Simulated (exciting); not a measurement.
# A series of single points on Ag

System: Ag (P6₃/mmc, 4 atoms in the cell).
Method: Kohn-Sham DFT of a periodic cell, PBEsol, all-electron LAPW+lo, shipped species files, no spin polarisation (exciting sodium).

The 7 runs differ only in the geometry, by an even scaling of the cell at fixed fractional positions. The structure derives from an entry of the Crystallography Open Database.

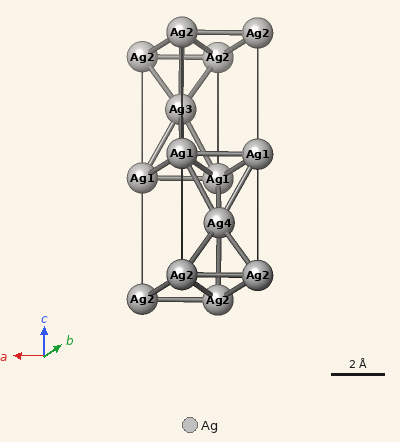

Figure 1. The structure of run 4 (ball-and-stick view of the cell of the calculation, seen at an oblique angle; atoms are numbered from 1 in the order of the input).

### Input of run 4
```
<input>
  <title>Ag</title>
  <structure speciespath="./" tshift="false">
    <crystal scale="1">
      <basevect>5.454127540895 0.000000000000 0.000000000000</basevect>
      <basevect>-2.727063770447 4.723413005890 0.000000000000</basevect>
      <basevect>0.000000000000 0.000000000000 18.897261246258</basevect>
    </crystal>
    <species speciesfile="Ag.xml" rmt="2.3">
      <atom coord="0.000000000000 0.000000000000 0.500000000000"/>
      <atom coord="0.000000000000 0.000000000000 0.000000000000"/>
      <atom coord="0.666666666700 0.333333333300 0.750000000000"/>
      <atom coord="0.333333333300 0.666666666700 0.250000000000"/>
    </species>
  </structure>
  <groundstate do="fromscratch" ngridk="11 11 3" rgkmax="9" gmaxvr="14" lmaxapw="10" lmaxmat="10" lmaxvr="8" xctype="GGA_PBE_SOL" stype="Fermi Dirac" swidth="0.00183747" nempty="30" ValenceRelativity="iora*" epsengy="1e-05" epspot="1e-05" maxscl="60" tforce="true" outputlevel="normal"/>
</input>
```

Command:
```bash
OMP_NUM_THREADS=1 exciting_smp
```

Run 2 has the same physical settings and fractional positions; its lattice vectors (Å) are:
```
   2.847193    0.000000    0.000000
  -1.423596    2.465741    0.000000
   0.000000    0.000000    9.864848
```

### Results, with one run withheld

```tsv
run	volume per atom (Å³)	free energy per atom, from the lowest run given (meV)
1	16.953	0.00
2	17.314	?
3	17.675	15.97
4	18.035	30.35
5	18.396	48.00
6	18.757	68.70
7	19.117	91.53
```

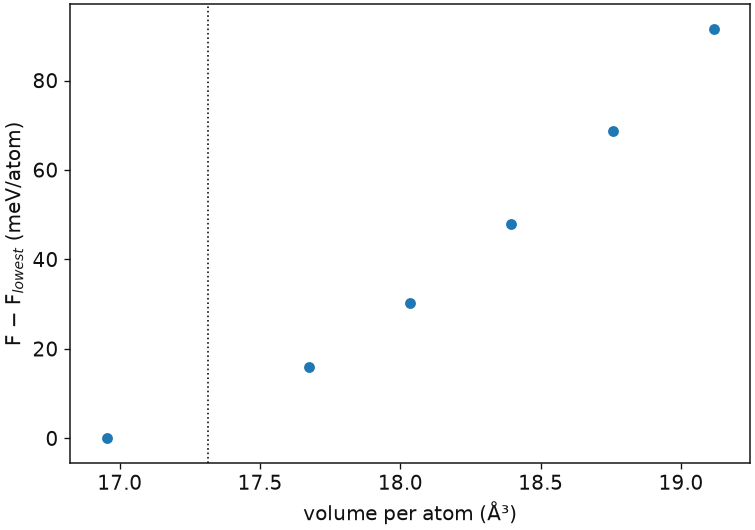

Figure 2. Free energy per atom of the runs given; the dotted line marks run 2.

Estimate the energy of run 2 from the others.

A cubic polynomial in V^(−2/3) (the Birch–Murnaghan form), fitted to the 6 runs given, misses them by at most 0.06 meV per atom. With x = V^(−2/3) − 0.14489 Å⁻², it reads F = 34.766 − 8862.2 x + 5.1239e+05 x² + 5.0903e+06 x³ (meV per atom). At run 2 it gives 5.62 meV per atom, and the run itself gives 5.83. The fit has no minimum inside this range.

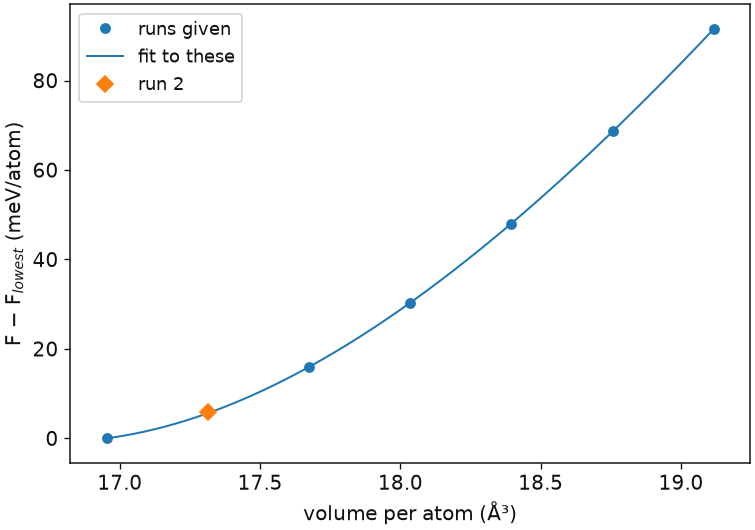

Figure 3. The fit and the withheld run.

### Some lines of the output (run 2)
```
[...]
 DOS at Fermi energy (states/Ha/cell)       :        51.65315761
 Absolute change in total energy   (target) :  0.245549E-03  ( 0.100000E-04)
 Total energy                               :    -21259.17893077
 Fermi energy                               :         0.28889540
 DOS at Fermi energy (states/Ha/cell)       :        51.65322430
 Absolute change in total energy   (target) :  0.935715E-04  ( 0.100000E-04)
 Total energy                               :    -21259.17893911
 DOS at Fermi energy (states/Ha/cell)       :        51.65322268
 Absolute change in total energy   (target) :  0.834509E-05  ( 0.100000E-04)
 Total energy                               :    -21259.17894384
 DOS at Fermi energy (states/Ha/cell)       :        51.65322052
 Absolute change in total energy   (target) :  0.472771E-05  ( 0.100000E-04)
 Total energy                               :    -21259.17894354
 DOS at Fermi energy (states/Ha/cell)       :        51.65322086
```

Wall time of the runs with 4 atoms in the input: PBEsol single point, 5.6 min; PBEsol equation of state (6 runs), 4.6 to 6.5 min each. They ran on one thread of Intel Xeon Platinum 8375C (Ice Lake). This isn't a like-for-like benchmark. The hosts were shared, so the times are rough.
